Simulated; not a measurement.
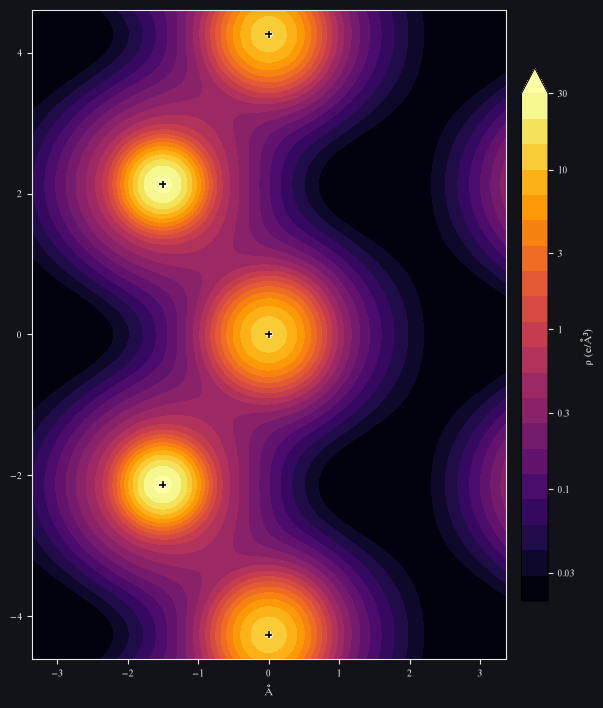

The valence electron density on a plane through atoms (crosses mark nuclei in the plane).

All numbers below come from an electronic-structure code, DFT LDA, scalar-relativistic, plane waves, PAW.

Candidates:
A. InAs, a = 6.03 Å, b = 6.03 Å, c = 6.03 Å, α = 90.00°, β = 90.00°, γ = 90.00°. Space group F-43m.
B. GaAs, a = 5.60 Å, b = 5.60 Å, c = 5.60 Å, α = 90.00°, β = 90.00°, γ = 90.00°. Space group F-43m; a cell that goes back to a database of computed crystals (as listed there, or changed since), not necessarily the ambient phase.

Which candidate gave the map?

Answer. Candidate A: InAs on the (110) plane of the conventional cell, which holds In and As. In–As (2.61 Å): ρ at the midpoint is about 0.42 e/Å³.

Timing: of two timed runs behind this (LDA cell relaxation), the shorter took 1.1 s of wall time and the longer 57 s, on 1 to 8 threads of AMD EPYC (Zen 3) or Intel Xeon 6975P-C (Granite Rapids). Shared hosts; development build.
